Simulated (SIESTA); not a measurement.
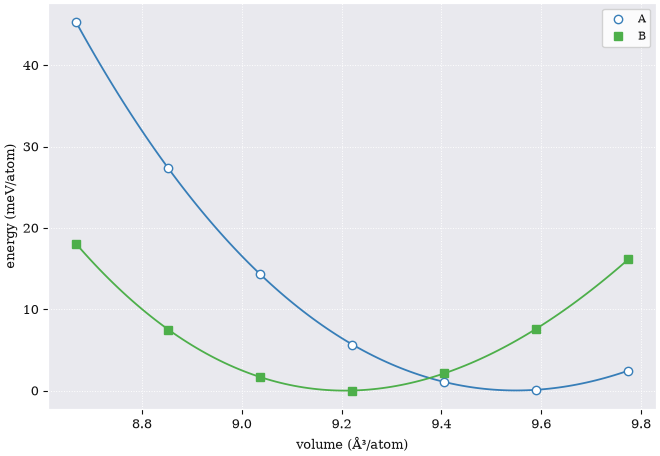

The figure compares two calculations of the energy against volume, each curve from its own zero. The first is for MgO, space group Fm-3m (No. 225).

The cell holds 2 atoms.

Computed with SIESTA 5.4.2: DFT in numerical atomic orbitals with pseudopotentials, no spin polarisation; energies at scaled volumes of the given cell, shape and fractions fixed, counted from the fit's minimum, third-order Birch-Murnaghan fit. Level: LDA.

```
         setting                                                                     value
          k mesh                                                                  11×11×11
     occupations                                                               Fermi–Dirac
  smearing width                                                                   0.05 eV
      potentials  PseudoDojo 0.4 standard, converted to PSML, two zetas on semicore shells
program settings                                             basis DZP, mesh cutoff 800 Ry
```

In the second, the level changes from LDA to PBEsol.

**Which of A and B is the second calculation, and what did the change do?**

A. The equilibrium volume rises from 9.21 to 9.55 Å³/atom (+3.7 %) and the bulk modulus falls from 165 to 152 GPa (−7.9 %).

For both, limits of the calculation: mulliken charges mean little with such far-reaching orbitals.

V0 and the bulk modulus come from third-order Birch–Murnaghan fits.

Wall times with 2 atoms in the input: LDA single point (7 runs), 26 to 31 s each; PBEsol single point (7 runs), 27 to 32 s each; LDA equation of state, 3.3 min; PBEsol equation of state, 3.4 min. They ran on one thread of Arm Neoverse V2. This isn't a like-for-like benchmark. The hosts were shared with other jobs.
